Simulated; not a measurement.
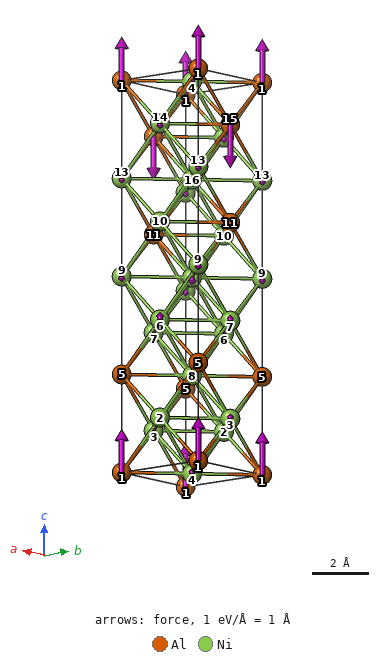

Starting geometry of an interface cell of composition AlNi$_{3}$ with the computed forces as purple arrows. The picture is a ball-and-stick view of the cell of the calculation, seen from a free direction.

Case: antiphase boundary on (0 0 1), shift by [0.5, 0, 0.5] of the cube.

Level of theory: DFT PBE, scalar-relativistic, plane waves, PAW.

Input file:
```yaml
crystal:
  lattice:
    - [3.5666788375, 0.0, 0.0]
    - [0.0, 3.5666788375, 0.0]
    - [0.0, 0.0, 14.2667153499]
  atoms:
    - { symbol: Al, position: [0.0, 0.0, 0.0] }
    - { symbol: Ni, position: [0.0, 0.5, 0.125], spin: 0.3 }
    - { symbol: Ni, position: [0.5, 0.0, 0.125], spin: 0.3 }
    - { symbol: Ni, position: [0.5, 0.5, 0.0], spin: 0.3 }
    - { symbol: Al, position: [0.0, 0.0, 0.25] }
    - { symbol: Ni, position: [0.0, 0.5, 0.375], spin: 0.3 }
    - { symbol: Ni, position: [0.5, 0.0, 0.375], spin: 0.3 }
    - { symbol: Ni, position: [0.5, 0.5, 0.25], spin: 0.3 }
    - { symbol: Ni, position: [0.0, 0.0, 0.5], spin: 0.3 }
    - { symbol: Ni, position: [0.0, 0.5, 0.625], spin: 0.3 }
    - { symbol: Al, position: [0.5, 0.0, 0.625] }
    - { symbol: Ni, position: [0.5, 0.5, 0.5], spin: 0.3 }
    - { symbol: Ni, position: [0.0, 0.0, 0.75], spin: 0.3 }
    - { symbol: Ni, position: [0.0, 0.5, 0.875], spin: 0.3 }
    - { symbol: Al, position: [0.5, 0.0, 0.875] }
    - { symbol: Ni, position: [0.5, 0.5, 0.75], spin: 0.3 }
basis:
  ecutwfc: 420
kpoints:
  mp_grid: { grid: [10, 10, 3] }
hamiltonian:
  xc: pbe
scf:
  occupations: { method: gaussian, width: 0.1 }
  lower_state_search: "off"
output:
  forces: true
  stress: true
  eigenvalues: true
  populations: true
  write_density: true
  write_potential: true
  elf: true
  volumetric_format: npy
magnetization:
  spin_polarized: true
relax:
  adjacent_minimum: "off"
  f_tol: 0.02
  max_steps: 45
  cell: { fix: [a, b, alpha, beta, gamma], stress_tol: 0.1 }
```

Command:
```bash
dft run input.yaml --threads 4 --pin off --max-ram 12288MiB --backend cpu --events-out ev --progress --plain --runs-dir out
```

**What follows when this structure is relaxed?**

It isn't relaxed: the largest force vector, on Al atoms, is 1.60 eV/Å. The final displacements follow the starting forces only in part (cosine between the two patterns 0.81). The largest moves relative to the cell, 0.14 Å, are those of Al1 and Al15. Al1 goes along +c. Largest moves by element: Al 0.14 Å, Ni 0.08 Å. Cell: a = b unchanged at 3.567 Å, c 14.267 → 14.368 Å (+0.7 %). Volume +0.7 %. Near-neighbour distances that change, for instance: Al1–Al15 2.522 → 2.740 Å, Al1–Ni14 2.522 → 2.649 Å, Al15–Ni16 2.522 → 2.467 Å, Ni13–Ni14 2.522 → 2.576 Å. Over 3 accepted moves (4 points after the start) the energy falls by 0.248 eV per cell of the calculation. Largest force component: 1.6 eV/Å at the start, 0.0083 eV/Å at the end. Pressure: 0.62 GPa at the start and −0.56 GPa at the end. At 1 point the geometry stayed and the basis and grid were re-selected for the new cell (energy shift of 0.4 meV per cell of the calculation at most each time). Cost: 12 min on 4 threads of Arm Neoverse V1, with other jobs on the host, peak memory 2.5 GiB.
